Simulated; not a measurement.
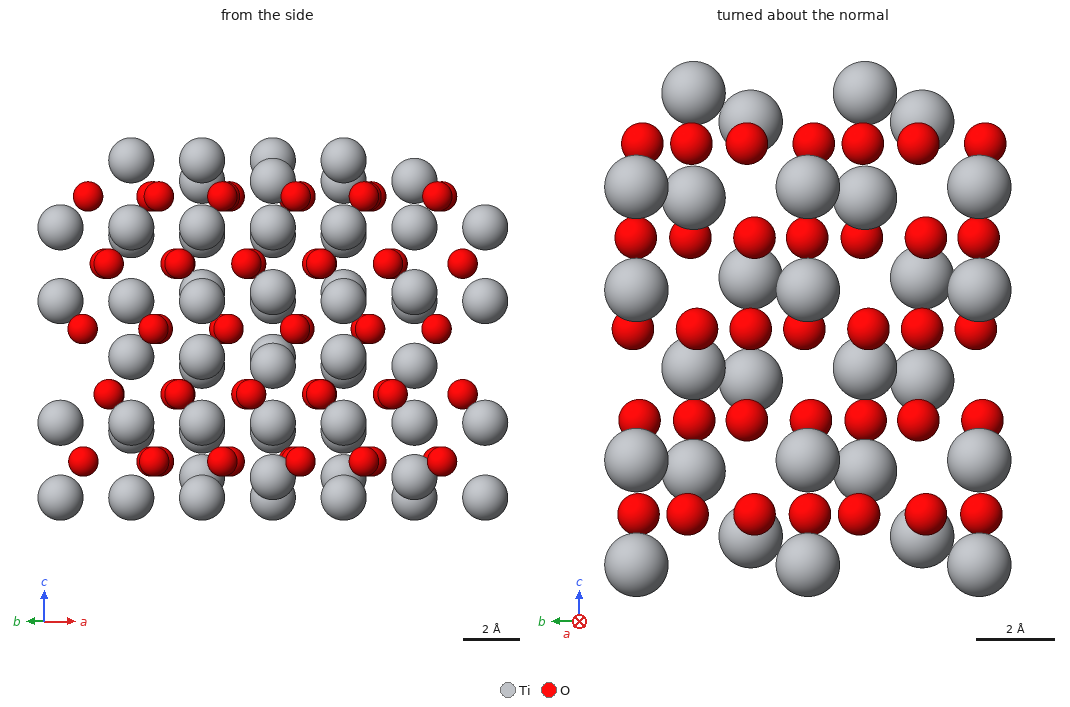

A spheres-only picture of a periodic slab, seen from the side and turned about the normal. The surface normal points up in side views; the vacuum is left out. 2×2 cells are drawn in the plane, with atoms at the edges repeated.

The cell holds 12 Ti, 15 O. The slab was cut from bulk Ti2O3 (R-3c).

Question: Give the termination of both faces.

Answer: The top face ends in Ti, the bottom face in Ti. The two faces are alike.

Question: Estimate the thickness.

Answer: About 12 Å from the lowest to the highest atom.

Question: Which (hkl) is this?

Answer: (0 0 1).

It goes back to a structure based on an entry of the Crystallography Open Database, from which, or from its relaxed cell, a slab was cut. The atoms were relaxed in a fixed cell with the program, DFT PBE, scalar-relativistic, plane waves, PAW.

Run time: the PBE relaxation behind this (27 atoms in its input) took 9.2 min on 4 threads of Intel Xeon at 2.5 GHz (Skylake/Cascade Lake), with a peak memory of 2.4 GiB. The host was shared with other jobs. The program was a development build.
